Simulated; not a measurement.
## SiC: 6 runs along one coordinate

System: SiC (P3m1, 12 atoms in the cell).
Method: DFT LDA, scalar-relativistic, plane waves, PAW, PAW set soft_1, no spin polarisation.

The 6 runs differ only in the geometry, by an even scaling of the cell at fixed fractional positions. The structure derives from an entry of the Crystallography Open Database.

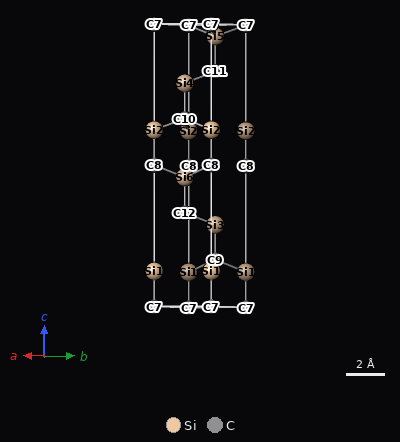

Figure 1. The structure of run 4 (ball-and-stick view of the cell of the calculation, seen at an oblique angle; atoms are numbered from 1 in the order of the input).

### Input of run 4
```yaml
crystal:
  lattice:
    - [3.0846364989, 0.0, 0.0]
    - [-1.5423182495, 2.6713735695, 0.0]
    - [0.0, 0.0, 15.135458299]
  atoms:
    - { symbol: Si, position: [0.0, 0.0, 0.1250521374] }
    - { symbol: Si, position: [0.0, 0.0, 0.6250280386] }
    - { symbol: Si, position: [0.3333333333, 0.6666666667, 0.2918303092] }
    - { symbol: Si, position: [0.6666666667, 0.3333333333, 0.7918056514] }
    - { symbol: Si, position: [0.3333333333, 0.6666666667, 0.9583169375] }
    - { symbol: Si, position: [0.6666666667, 0.3333333333, 0.4582977551] }
    - { symbol: C, position: [0.0, 0.0, 0.998728088] }
    - { symbol: C, position: [0.0, 0.0, 0.5006466978] }
    - { symbol: C, position: [0.3333333333, 0.6666666667, 0.1677211193] }
    - { symbol: C, position: [0.6666666667, 0.3333333333, 0.6659350083] }
    - { symbol: C, position: [0.3333333333, 0.6666666667, 0.8342415629] }
    - { symbol: C, position: [0.6666666667, 0.3333333333, 0.3323966947] }
basis:
  ecutwfc: 520.0
kpoints:
  mp_grid: { grid: [12, 12, 2] }
hamiltonian:
  xc: lda
  pseudopotentials: { kind: paw, paw: { folder: soft_1 } }
scf:
  occupations: { method: gaussian, width: 0.05 }
output:
  forces: true
  stress: true
  eigenvalues: true
```

Command:
```bash
dft run input.yaml --threads 4 --pin off --max-ram 8192MiB --backend cpu --events-out ev --progress --plain --runs-dir out
```

Run 2 differs from it as follows:
```diff
-    - [3.0846364989, 0.0, 0.0]
-    - [-1.5423182495, 2.6713735695, 0.0]
-    - [0.0, 0.0, 15.135458299]
+    - [3.0338530357, 0.0, 0.0]
+    - [-1.5169265179, 2.6273938003, 0.0]
+    - [0.0, 0.0, 14.8862778886]
```

### Results, with one run withheld

```tsv
run	volume per atom (Å³)	free energy per atom, from the lowest run given (meV)	pressure (GPa)	gap on the mesh (eV)
1	9.397	44.31	20.31	1.96
2	9.888	?	?	?
3	10.139	0.00	0.04	1.97
4	10.393	4.35	−5.41	1.98
5	10.655	17.32	−10.36	1.98
6	10.918	38.00	−14.73	1.99
```

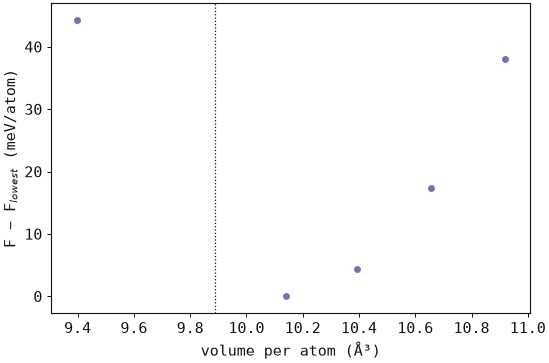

Figure 2. Free energy per atom of the runs given; the dotted line marks run 2.

Fit the runs given and predict run 2.

A cubic polynomial in V^(−2/3) (the Birch–Murnaghan form), fitted to the 5 runs given, misses them by under 0.01 meV per atom. With x = V^(−2/3) − 0.21154 Å⁻², it reads F = 1.3163 − 1377.1 x + 3.6049e+05 x² − 99881 x³ (meV per atom). At run 2 it gives 4.70 meV per atom, and the run itself gives 4.70. The slope of the fit gives a pressure −dF/dV of 6.09 GPa there, and the run prints 6.09 GPa. The fit has its minimum at 10.140 Å³ per atom, where V d²F/dV² gives 230 GPa. Cell shape and fractional positions are held, so this is the stiffness under even scaling; the relaxed bulk modulus wasn't computed. The gap on the mesh goes, without turning, from 1.96 eV in run 1 to 1.99 eV in run 6; run 2 has 1.97 eV. These are gaps of this functional on this mesh, which can miss the band edges; they aren't the measured gap.

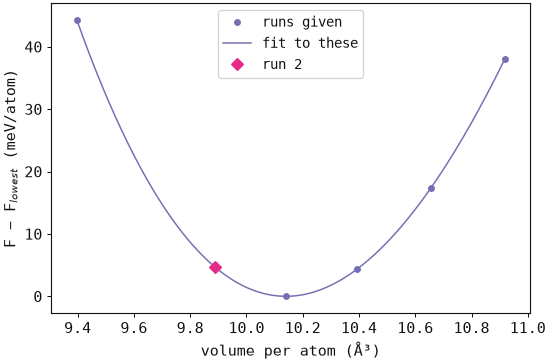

Figure 3. The fit and the withheld run.

### Output, shortened to warnings, some set-up lines, iterations and results (run 2)
```
Warning: [file] the record states the generating functional pbe (its physics header spells it `PBE`), which answers neither for hamiltonian.xc's functional nor for the lda family's — results may be inconsistent (PPs are generated against a specific XC)
Warning: [file] the record states the generating functional pbe (its physics header spells it `PBE`), which answers neither for hamiltonian.xc's functional nor for the lda family's — results may be inconsistent (PPs are generated against a specific XC)
Basis set: ecut = 520 eV, 3211 PW (Γ)
Symmetry: 6 space group operations
k-points: 38 of 288 (time reversal used)
Initial density: superposition of atomic densities (chi_scale 0.1, normalization cell, long waves kept (reshape's long-wave potential 0.00 eV rms))
[...]
SCF iter   1: F=—  HF=-5123.222956 eV  |F-HF|=—  |Δ(HF+E_count)|=         —  Δρ=1.47e-1  dr2=3.04e1  ethr=3.10e-3  ⟨swp⟩=7.4  Hψ=7457  notcnv=0  defer=14
SCF iter   2: F=—  HF=-5113.448337 eV  |F-HF|=—  |Δ(HF+E_count)|=    9.77e0  Δρ=3.47e-2  dr2=9.72e-1  ethr=3.10e-3  ⟨swp⟩=4.3  Hψ=3533  notcnv=0  defer=272
SCF iter   3: F=—  HF=-5113.202107 eV  |F-HF|=—  |Δ(HF+E_count)|=   2.46e-1  Δρ=1.22e-2  dr2=8.81e-2  ethr=2.02e-3  ⟨swp⟩=2.7  Hψ=2101  notcnv=0  defer=272
SCF iter   4: F=—  HF=-5113.187158 eV  |F-HF|=—  |Δ(HF+E_count)|=   1.49e-2  Δρ=1.07e-3  dr2=4.37e-3  ethr=1.84e-4  ⟨swp⟩=3.1  Hψ=2140  notcnv=0  defer=272
SCF iter   5: F=—  HF=-5113.186091 eV  |F-HF|=—  |Δ(HF+E_count)|=   1.07e-3  Δρ=3.71e-4  dr2=2.37e-4  ethr=9.11e-6  ⟨swp⟩=2.0  Hψ=1758  notcnv=0  defer=158
SCF iter   6: F=—  HF=-5113.186061 eV  |F-HF|=—  |Δ(HF+E_count)|=   2.99e-5  Δρ=8.36e-5  dr2=8.12e-6  ethr=4.93e-7  ⟨swp⟩=2.0  Hψ=1788  notcnv=0  defer=158
SCF iter   7: F=—  HF=-5113.186023 eV  |F-HF|=—  |Δ(HF+E_count)|=   3.75e-5  Δρ=2.16e-5  dr2=4.03e-7  ethr=1.69e-8  ⟨swp⟩=2.3  Hψ=1959  notcnv=0  defer=158
SCF iter   8: F=-5113.186023 eV  HF=-5113.186023 eV  |F-HF|=4.27e-8  |Δ(HF+E_count)|=   6.51e-9  Δρ=6.96e-6  dr2=6.73e-8  ethr=2.08e-10  ⟨swp⟩=15.4  Hψ=8185  notcnv=0
SCF 1 converged in 8 iterations: F = -5113.186023 eV  dr2 = 6.73e-8
SCF converged after 8 iterations
Free energy (F): -5113.186023 eV
Harris-Foulkes:  -5113.186023 eV  (|F-HF|=4.27e-8)
Internal energy: -5113.186023 eV  (E = F + TS)
E sigma→0 (E₀):  -5113.186023 eV
Fermi energy:    10.855332 eV
--- Per-component energies (eV) ---
  E_band       = 184.156252
  E_kinetic    = 814.092387
  E_local      = -567.349470  (includes V_loc(G=0)·N_el)
  E_nonlocal   = 286.382315
  E_hartree    = 187.436635
  E_xc         = -634.135880
  E_vxc        = -658.382876  (∫ρ·V_xc dr)
  E_paw        = -3466.774666  (= ΣΔE_a)
  E_vpaw       = -65.458661  (= ΣTr[D̂ρ^β])
  E_aug_tail   = 0.000062  (compensation charges beyond the density's cutoff)
  E_ewald      = -1733.720385
  E_core_change = 0.882980  (= ΣΔE_core)
  E_smearing   = -0.000000  (= −TS)
  E_closure    = 0.000000  (closes the sum)
  Σ components = -5113.186023   (vs F -5113.186023, Δ=0.00e0)
--- Forces (eV/Å), atoms counted from 1 ---
  atom   1  Si     0.00000000     0.00000000    -0.02461046
  atom   2  Si     0.00000000    -0.00000000     0.02661468
  atom   3  Si    -0.00000000     0.00000000     0.00617431
  atom   4  Si    -0.00000000    -0.00000000     0.01101150
  atom   5  Si     0.00000000    -0.00000000     0.01142693
  atom   6  Si     0.00000000     0.00000000     0.00941877
  atom   7  C     -0.00000000     0.00000000     0.46671494
  atom   8  C      0.00000000    -0.00000000    -0.47618864
  atom   9  C      0.00000000    -0.00000000    -0.44592806
  atom  10  C     -0.00000000     0.00000000     0.43178730
  atom  11  C      0.00000000     0.00000000    -0.46145535
  atom  12  C      0.00000000    -0.00000000     0.44503195
  max |Σ_I F_I| component: 2.13e-6 eV/Å
--- Stress (GPa, compression-positive) ---
        6.092122       0.000000      -0.000000
        0.000000       6.092122       0.000000
       -0.000000       0.000000       6.097129
  P = ⅓ Tr σ = 6.0938 GPa (60.938 kbar)
```

Warnings of the run: the PAW datasets were made with another functional.

Run times: 6 timed runs behind this (LDA single point; inputs of 12 atoms) took 4.8 to 5.7 s of wall time each (median 5.2 s), on 4 threads of Arm Neoverse V1. The hosts were shared, so the times are rough. The program was a development build.
